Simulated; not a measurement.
HfO2: molecular dynamics (part 3 of 3)

Continued. System: HfO2 (18 atoms in the cell). Method: DFT PBE, scalar-relativistic, plane waves, PAW; cutoff 420 eV, 2×2×2 k-mesh, Fermi–Dirac smearing of 0.2241 eV. The structure derives from an entry of the Crystallography Open Database. The run did not end well. It belongs to a series of runs on one base structure; here: dynamics (NVT, Langevin thermostat) at 2600 K, volume × 1.1.

Geometry of the input (Å; fractional positions):
```
-5.2801  -2.6401  -2.6401
-2.6401  -5.2801  2.6401
-5.2801  2.6401  2.6401
Hf 0.6667  0.6667  -0.0000
Hf 0.3333  0.3333  0.0000
Hf 0.0000  0.0000  0.0000
Hf 0.8333  0.3333  0.5000
Hf 0.5000  1.0000  0.5000
Hf 0.1667  0.6667  0.5000
O  0.2917  0.6667  0.1250
O  0.9583  0.3333  0.1250
O  0.6250  -0.0000  0.1250
O  0.4583  0.3333  0.6250
O  0.1250  1.0000  0.6250
O  0.7917  0.6667  0.6250
O  0.5417  0.6667  0.3750
O  0.2083  0.3333  0.3750
O  0.8750  -0.0000  0.3750
O  0.7083  0.3333  0.8750
O  0.3750  0.0000  0.8750
O  0.0417  0.6667  0.8750
```

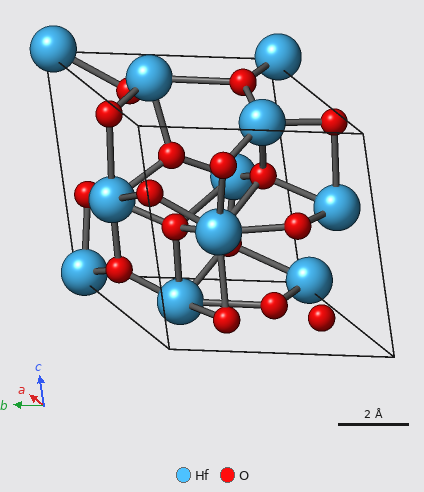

Fig. 1: The geometry at step 41 of the log (ball-and-stick view of the cell of the calculation, seen at an oblique angle).

What the run reported:

| quantity | value |
| --- | --- |
| outcome | stopped at the time limit |
| mean temperature over the second half | 2326 K |
| trajectory | 41 steps, 82 fs |
| ensemble | nvt_langevin |
| temperature in the input | 2600.0 K |
| time step | 2.0 fs |
| space group of the start (tolerance 0.01 Å) | Fm-3m (225) |
| hardware | 4 threads of Arm Neoverse V2, 24 GiB of memory available, shared host |
| wall time | 2.6 min (CPU time 10 min) |
| peak memory | 0.93 GiB |

Diagnosis:

The run was cut off by its time limit, so the output is incomplete. The k-point mesh is coarse (a preliminary or cheap run), so energies and forces are approximate. Warnings of the run: the SCF threshold is looser than advised for the printed stress.
